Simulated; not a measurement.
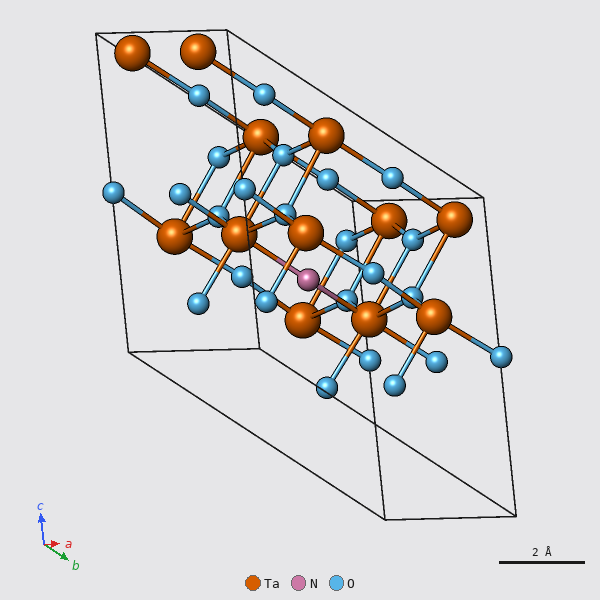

We look at a ball-and-stick model of the crystal from a general direction. The lines enclose the supercell; boundary atoms appear with their images. The host is Ta$_{2}$O$_{5}$, in a cell of 28 sites, and the cell is neutral.

Question: Describe the defect.

Answer: Nitrogen on an oxygen site (a substitutional impurity). It is bonded to two Ta at about 2.0 Å. Not all metal-metal contacts are counted.

Theory: DFT PBEsol, scalar-relativistic, plane waves, PAW. Numerical settings: 420 eV cutoff, k-grid 2×2×2, Gaussian smearing of 0.01 eV, collinear spins.

Question: Is the defect magnetic?

Answer: Yes, 1.0 μB in the cell.

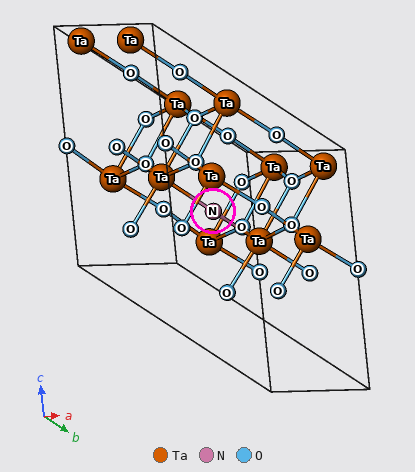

The same cell with a ring at the defect's site.

The atoms were relaxed in the host's cell with the program, DFT PBEsol, scalar-relativistic, plane waves, PAW.

The PBEsol relaxation behind this (28 atoms in its input) took 6.8 min of wall time on 4 threads of Arm Neoverse V1, with a peak memory of 1.6 GiB. The machine was shared, so the time is rough. The program was a development build.
